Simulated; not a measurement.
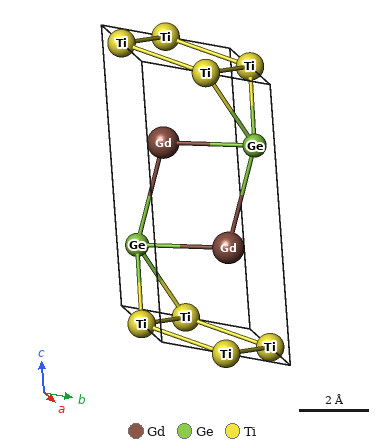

Crystal structure, ball-and-stick style, seen slightly off an axis. The wireframe shows the cell (the run's own, in a reduced setting).

```cif
data_structure
_symmetry_space_group_name_H-M 'P 1'
_symmetry_Int_Tables_number 1
_cell_length_a 4.0508
_cell_length_b 4.0508
_cell_length_c 8.2217
_cell_angle_alpha 104.261
_cell_angle_beta 104.261
_cell_angle_gamma 90.000
_cell_volume 126.46
loop_
_atom_site_label
_atom_site_type_symbol
_atom_site_fract_x
_atom_site_fract_y
_atom_site_fract_z
_atom_site_occupancy
Gd1 Gd 0.32520 0.32520 0.65040 1
Gd2 Gd 0.67480 0.67480 0.34960 1
Ge1 Ge 0.12140 0.12140 0.24280 1
Ge2 Ge 0.87860 0.87860 0.75720 1
Ti1 Ti 0.00000 0.50000 0.00000 1
Ti2 Ti 0.50000 0.00000 0.00000 1
```

The calculation used an electronic-structure code, DFT, PAW plane waves, PBE+U, with a cutoff energy of 420 eV, k-points about 0.37 Å⁻¹ apart, Fermi-Dirac smearing of 0.1 eV, U_eff = 5.15 eV on Gd f, U_eff = 1.83 eV on Ti d, collinear spins.

Where do the moments sit, and how are they aligned?

Answer. In the lowest state found: ferromagnetic (within this cell). Site moments: 2 Gd +7.3 μB and 2 Ti +1.1 μB. The net spin moment of the whole cell is 18.2 μB, including what lies between the atoms and on sites without an arrow.

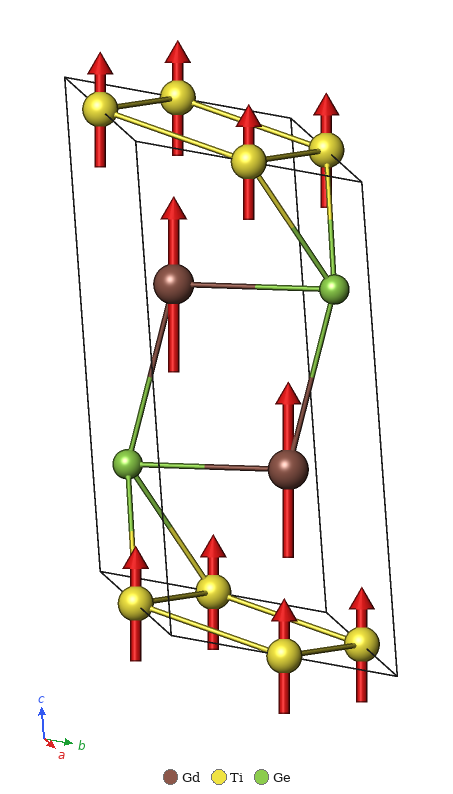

Arrows are the site magnetic moments above 0.25 μB; longer means larger, and red and blue are up and down (without spin-orbit coupling the axis itself is arbitrary).

About the cell: it is a structure as deposited in the Crystallography Open Database, scaled to 98.8 % of the listed volume, and it is unrelaxed. It was the input of a calculation with the program.

The run behind this (6 atoms in its input) took 5.2 min of wall time on one thread (processor not recorded). The program was a development build.
